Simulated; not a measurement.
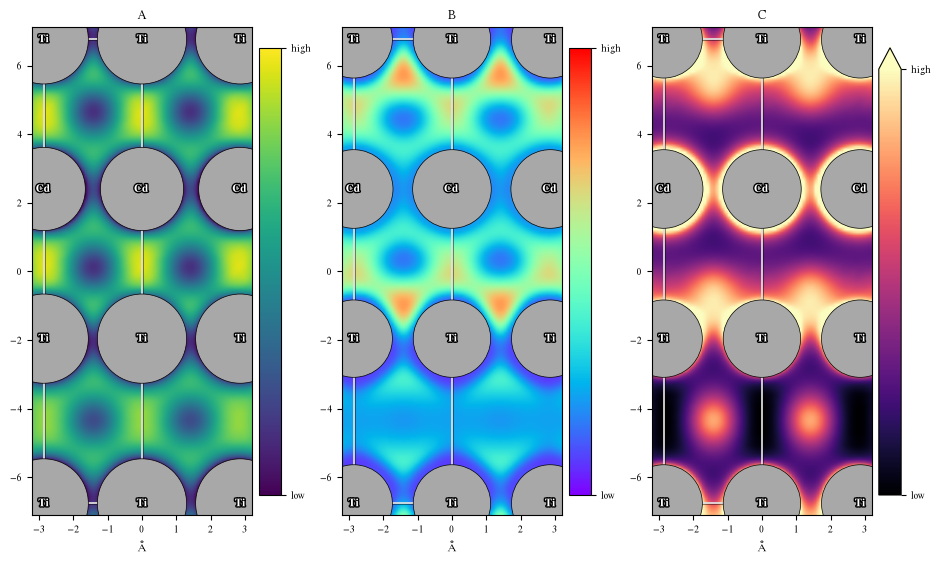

Ti2Cd: 3 fields on the (100) plane of the conventional cell, with unlabelled colour scales. Grey discs cover the atomic cores.

Space group I4/mmm; computed without spin polarisation.

These are results of an electronic-structure code, DFT PBE, scalar-relativistic, plane waves, PAW, not measurements.

**Match the panels to the quantities (electron localisation function, electrostatic potential energy of an electron and valence pseudo-density).**

Panel A: electrostatic potential energy of an electron (low next to the atoms, rising into the space between them). Panel B: electron localisation function. Panel C: valence pseudo-density. From the grid: Cd–Cd (2.86 Å): the density is about 0.23 e/Å³ at the midpoint; the ELF is about 0.20 at the midpoint (no localised pair shows between them). Ti–Ti (2.86 Å): ρ is about 0.19 e/Å³ halfway; the ELF is about 0.20 at the midpoint; no shared electron pair shows on this line.

Run time: a run of the PBE cell relaxation behind this (3 atoms in its input) took 2.9 min (wall time) on one thread of Intel Xeon 6975P-C (Granite Rapids). The host was shared, so the time is rough. The program was a development build.
